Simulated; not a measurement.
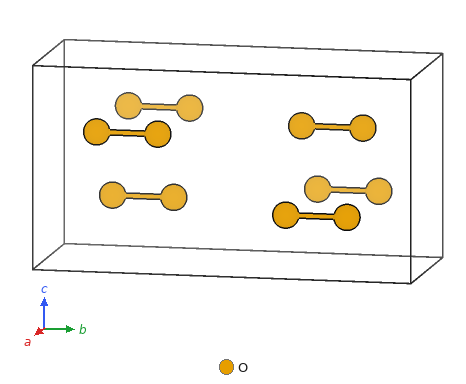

Ball-and-stick drawing of the structure, looking slightly off an axis. Atoms at the boundary of the drawn cell (a repeat of the simulation cell) (the box) are drawn once for each face, edge or corner they touch.

Cell constants: a = 2.958 Å, b = 7.444 Å, c = 3.987 Å, α = 90.00°, β = 90.00°, γ = 89.91°.

Question: Determine the atoms per cell.

Answer: 8 (oxygen), counting shared atoms by their share.

Question: What is O bonded to?

Answer: One O at about 1.2 Å.

Question: What is the topology of the bonding, in broad terms?

Answer: The bonds build separate O2 groups.

The structure comes from a structure listed in the Materials Project. The cell was then strained or its atoms displaced on purpose. A calculation with the program used it as input.

Time and hardware: the r2SCAN single point behind this (4 atoms in its input) took 9 s on 4 threads of AMD EPYC 7571, with a peak memory of 0.57 GiB. The host was shared, so the time is rough. The program was a development build.
